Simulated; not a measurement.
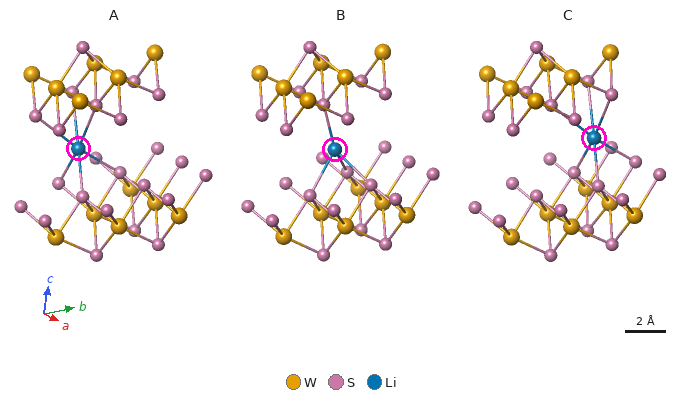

3 geometries from a converged minimum-energy path of a defect cell of composition LiW₄S₈ (13 atoms in the cell), shuffled. Style: ball-and-stick. Shown: the atoms within 5.8 Å of the middle of the path, slightly off an axis. The moving atom is ringed, with any periodic copies. Bonds to atoms that aren't drawn are left out.

The calculation used an electronic-structure code, DFT PBE, scalar-relativistic, plane waves, PAW. Set-up: plane-wave cutoff 420 eV; k-point mesh 3 × 3 × 3; Gaussian smearing 0.02 eV; 5 movable images; climbing image.

### One of them is the converged climbing image. Which?

B. In order along the path, whose images run from 0 to 6: C (image 0, 0.000 eV), B (image 3, +0.058 eV), A (image 6, 0.000 eV). The Li atom travels furthest, 3.19 Å from end to end, along −b, on a path that bends up to 0.79 Å away from the straight line. At the highest image its nearest neighbour (S) is 2.45 Å away, against 2.66 Å at the start, and the surrounding atoms stand up to 0.08 Å off the mean of their end positions.

Limits of the set-up: the cell has an odd number of electrons but was run without spin polarisation; the periodic images lie only 6.4 Å apart, so the values are limited by the cell's size.

A run of the PBE path search behind this (13 atoms in its input) took 5.4 min of wall time on 4 threads of Arm Neoverse V2, with a peak memory of 1.7 GiB. Launch command: `dft run input.yaml --threads 4 --pin off --max-ram 8192MiB --backend cpu --events-out ev --progress --plain --runs-dir out`. The host was shared, so the time is rough. The program was a development build.
